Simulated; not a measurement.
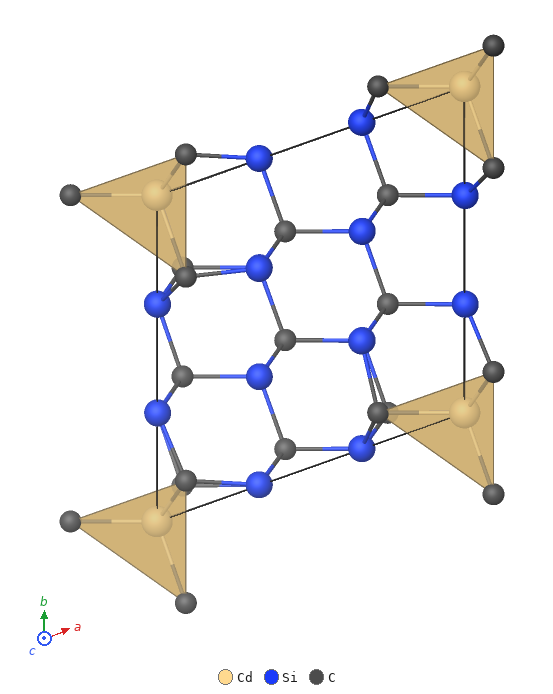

The crystal in a polyhedral representation, seen along the c axis. Thin lines show the simulation cell, with boundary atoms drawn in all their periodic places. A few atoms beyond the faces are included.

The lattice constants are a = 9.245 Å, b = 9.245 Å, c = 9.245 Å, α = 60.00°, β = 60.00°, γ = 60.00°.

The composition is CdSi26C27.

Q: What are the crystal system and the lattice centring?

A: Face-centred cubic.

Q: How many neighbours does Cd have, and of what kind?

A: Four C in a tetrahedral arrangement at about 2.1 Å.

Q: What polyhedra appear, and what do they share?

A: The polyhedra are CdC4 tetrahedra; they share no atoms with one another.

The cell started as a structure as deposited in the Crystallography Open Database, repeated into a supercell with a point defect put in. The atoms were relaxed in a fixed cell with DFT, PBE, plane-wave PAW, scalar-relativistic.

At this level of theory the cell isn't at rest (compressed, at 5 GPa), so its distances can differ from those at equilibrium, the more so the softer the solid.

Timing: the run behind this (54 atoms in its input) took 3.9 min (wall time) on one thread of Arm Neoverse V1. The command was `dft run input.yaml --threads 1 --pin off --max-ram 3072MiB --backend cpu --events-out ev --progress --plain --runs-dir out`. The host was shared, and the program was a development build.
